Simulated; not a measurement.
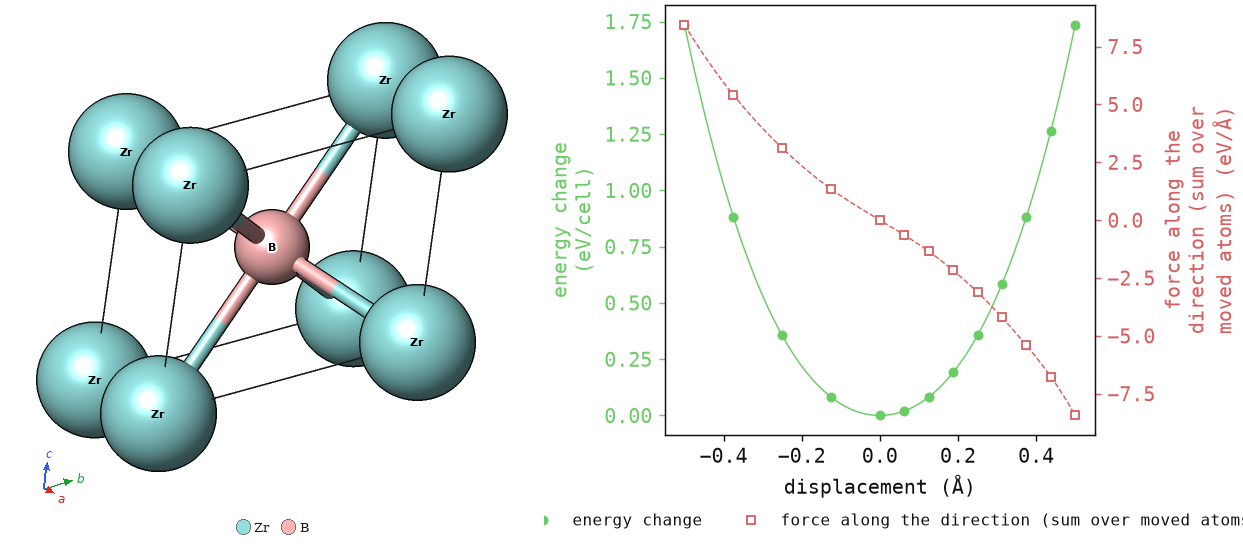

Figure. Energy change and force along the direction (sum over moved atoms) against displacement for ZrB, space group Fm-3m (No. 225). The cell is drawn beside the plot.

The points at displacement −0.375, −0.125, 0.25 and 0.5 follow from computed ones by symmetry.

The energy rises on both sides of the starting structure, which is therefore the lowest of these points. The energy change is 1.74 eV/cell at displacement −0.5000 Å and 1.74 eV/cell at 0.5000 Å; the lowest computed point is at displacement 0.0000 Å (0.00 eV/cell), and no other minimum shows. The force along the direction (sum over moved atoms) falls from 8.4 eV/Å at displacement −0.5000 Å to −8.4 eV/Å at 0.5000 Å, and changes sign near 0.00 Å.

How it was computed, with an electronic-structure code: all atoms of one element of a crystal moved along a line, all else fixed, by plane-wave density functional theory with PAW datasets, free energies less that of the undisturbed cell; scalar-relativistic. Level: PBE, no spin polarisation.

- wave cutoff: 420 eV
- k mesh: 18×18×18
- occupations: Gaussian
- smearing width: 0.15 eV
- k shift: (0, 0, 0) (mesh steps)
- start: as given
- moved element: B
- direction: (0, 0, −1) (Cartesian unit vector)

Structure:
```yaml
crystal:
  lattice:
    - [0.00000, 2.32500, 2.32500]
    - [2.32500, 0.00000, 2.32500]
    - [2.32500, 2.32500, 0.00000]
  atoms:
    - { symbol: Zr, position: [0.00000, 0.00000, 0.00000] }
    - { symbol: B, position: [0.50000, 0.50000, 0.50000] }
```

Limits of the calculation: reference crystal is not relaxed.

Run times: 8 of the runs behind this (PBE single point; inputs of 2 atoms) took 4.6 to 15 s of wall time each (median 15 s), on one thread of Arm Neoverse V1. Launch command: `dft run input.yaml --threads 1 --pin off --max-ram 2560MiB --backend cpu --events-out ev --progress --plain --runs-dir out`. The hosts were shared, so the times are rough. The program was a development build.
